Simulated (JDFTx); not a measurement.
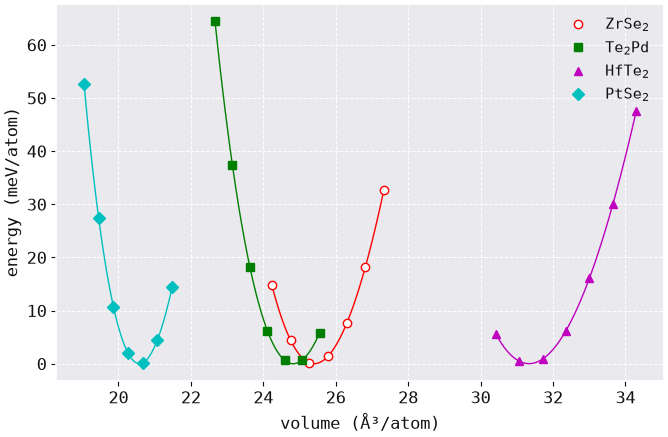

The plot gives the computed energy against volume, with one curve for each compound, for HfTe₂, PtSe₂, Te₂Pd and ZrSe₂ (all in space group P-3m1 (No. 164)).

Computed with JDFTx 1.7.0 (patched build): plane-wave DFT, no spin polarisation; energies at scaled volumes of the given cell, shape and fractions fixed, counted from the fit's minimum, third-order Birch-Murnaghan fit. Level: PBEsol.

occupations Fermi–Dirac; smearing width 0.05 eV; potentials PseudoDojo SR PBEsol 0.4.1 standard.

Settings that differ: ZrSe2: density cutoff 9360 eV, wave cutoff 1170 eV, k mesh 8×8×5; Te2Pd: density cutoff 8930 eV, wave cutoff 1120 eV, k mesh 8×8×5; HfTe2: density cutoff 8710 eV, wave cutoff 1090 eV, k mesh 8×8×4; PtSe2: density cutoff 9360 eV, wave cutoff 1170 eV, k mesh 8×8×5.

Question: Order the curves by fitted equilibrium volume, smallest first.

Answer: PtSe₂ 20.581, Te₂Pd 24.825, ZrSe₂ 25.404, HfTe₂ 31.337 Å³/atom.

Question: Order the curves by fitted bulk modulus, smallest first.

Answer: HfTe₂ 63.4, ZrSe₂ 81.4, Te₂Pd 91.8, PtSe₂ 127.1 GPa.

Keep in mind: spin-orbit coupling left out, heavy elements (PtSe2); the atomic fractions, and in a volume scan the shape, are frozen while scaling, which makes layered, chain and framework solids too stiff.

The computed values:

ZrSe₂:
```json
{"volume (Å³/atom)": "24.24", "energy (meV/atom)": "14.74"}
{"volume (Å³/atom)": "24.75", "energy (meV/atom)": "4.43"}
{"volume (Å³/atom)": "25.27", "energy (meV/atom)": "0.19"}
{"volume (Å³/atom)": "25.78", "energy (meV/atom)": "1.40"}
{"volume (Å³/atom)": "26.30", "energy (meV/atom)": "7.57"}
{"volume (Å³/atom)": "26.82", "energy (meV/atom)": "18.17"}
{"volume (Å³/atom)": "27.33", "energy (meV/atom)": "32.77"}
```

Te₂Pd:
```json
{"volume (Å³/atom)": "22.66", "energy (meV/atom)": "64.51"}
{"volume (Å³/atom)": "23.15", "energy (meV/atom)": "37.33"}
{"volume (Å³/atom)": "23.63", "energy (meV/atom)": "18.20"}
{"volume (Å³/atom)": "24.11", "energy (meV/atom)": "6.23"}
{"volume (Å³/atom)": "24.59", "energy (meV/atom)": "0.63"}
{"volume (Å³/atom)": "25.08", "energy (meV/atom)": "0.71"}
{"volume (Å³/atom)": "25.56", "energy (meV/atom)": "5.85"}
```

HfTe₂:
```json
{"volume (Å³/atom)": "30.42", "energy (meV/atom)": "5.62"}
{"volume (Å³/atom)": "31.06", "energy (meV/atom)": "0.49"}
{"volume (Å³/atom)": "31.71", "energy (meV/atom)": "0.86"}
{"volume (Å³/atom)": "32.36", "energy (meV/atom)": "6.23"}
{"volume (Å³/atom)": "33.00", "energy (meV/atom)": "16.10"}
{"volume (Å³/atom)": "33.65", "energy (meV/atom)": "30.03"}
{"volume (Å³/atom)": "34.30", "energy (meV/atom)": "47.58"}
```

PtSe₂:
```json
{"volume (Å³/atom)": "19.05", "energy (meV/atom)": "52.61"}
{"volume (Å³/atom)": "19.45", "energy (meV/atom)": "27.32"}
{"volume (Å³/atom)": "19.86", "energy (meV/atom)": "10.75"}
{"volume (Å³/atom)": "20.27", "energy (meV/atom)": "1.98"}
{"volume (Å³/atom)": "20.67", "energy (meV/atom)": "0.15"}
{"volume (Å³/atom)": "21.08", "energy (meV/atom)": "4.51"}
{"volume (Å³/atom)": "21.48", "energy (meV/atom)": "14.36"}
```
